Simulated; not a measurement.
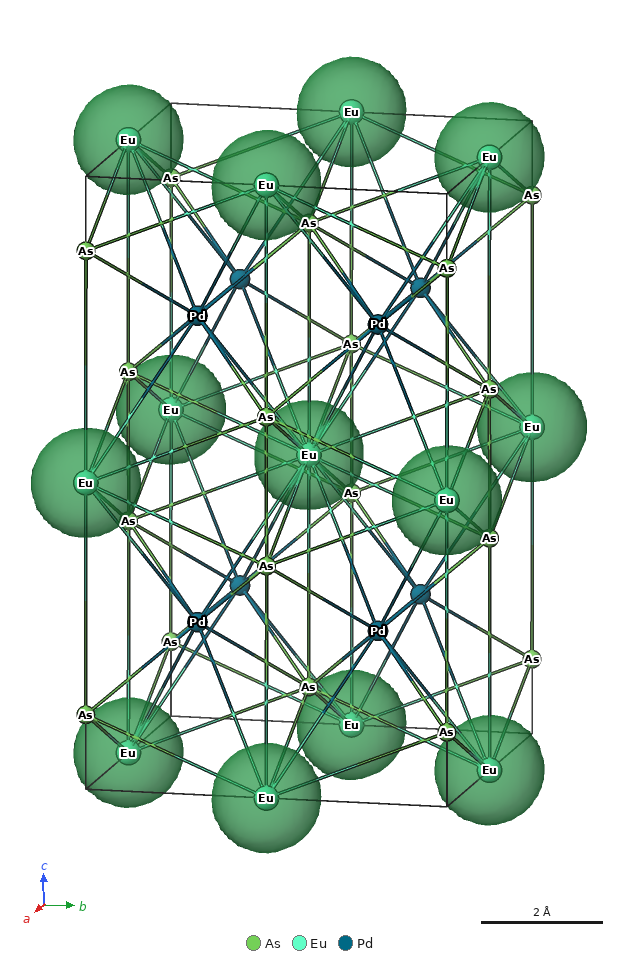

The picture shows: EuAs2Pd2. Isosurface of the magnetisation density (up minus down) at +0.2 e/Å³ (green), seen slightly off an axis. Sticks mark near contacts.

Space group Fmmm; a structure from a database of computed crystals, not necessarily the ambient phase; no Hubbard U on the f states and no spin–orbit coupling; spin-polarised.

Computed with an electronic-structure code, DFT PBE, scalar-relativistic, plane waves, PAW.

In a PAW calculation such maps are meaningful between the atoms, not at the nuclei.

**Where is the spin, and how is it ordered?**

The spin density sits on Eu: +6.7 μB (×4) in one cell of 20 atoms: parallel moments, as they must be, since the calculation's own cell holds one magnetic site. The cell of the calculation (5 atoms) carries 6.8 μB of net spin moment.

Timing: the PBE cell relaxation behind this (5 atoms in its input) took 3.7 min of wall time on 8 threads of Arm Neoverse N1, with a peak memory of 1.6 GiB. The host was shared, and the program was a development build.
